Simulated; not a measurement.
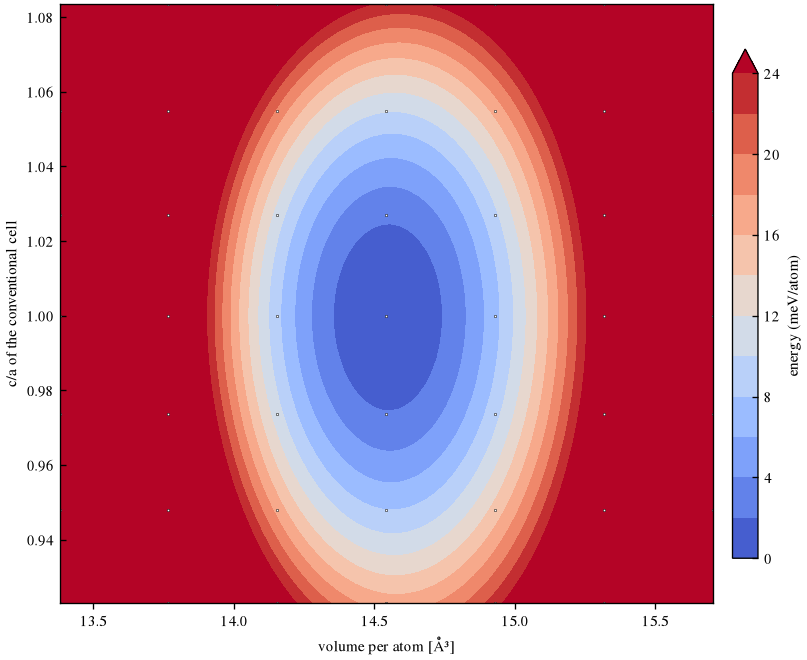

ZnPt3 (Pm-3m, No. 221; 4 atoms in the cell). 
- The energy is mapped over volume and the cell's shape.
- First axis: volume per atom. Second axis: c/a of the conventional cell.
- Nothing is relaxed (symmetry fixes all fractional coordinates).
- Grid: 7 × 7 points.
- Points are written as (first, second).
- All energies are given in meV/atom relative to the lowest grid point.
- The calculation used DFT PBEsol, scalar-relativistic, plane waves, PAW. Settings: cutoff 520 eV, k-mesh 12×12×12, gaussian smearing 0.15 eV, no spin polarisation.

The picture shows filled contours, dots at the grid points, one colour for all values above the top of the scale. Between grid points the surface is interpolated.

Question: Estimate the position of the minimum and the force constants in these coordinates.

Answer: The interpolated minimum is at volume per atom ≈ 14.542 Å³, c/a of the conventional cell ≈ 1.000. The curvatures there are about 0.42 eV/(Å³)² and 26 eV, with a cross term of about 0 eV/Å³ (per cell of 4 atoms). Round the minimum the two coordinates are nearly uncoupled.

Timing: the run behind this (4 atoms in its input) took 9.1 min (wall time) on 2 threads of Arm Neoverse V2. Command: `dft run input.yaml --threads 2 --pin off --max-ram 4096MiB --backend cpu --events-out ev --progress --plain --runs-dir out`. The host was shared with other jobs. The program was a development build.
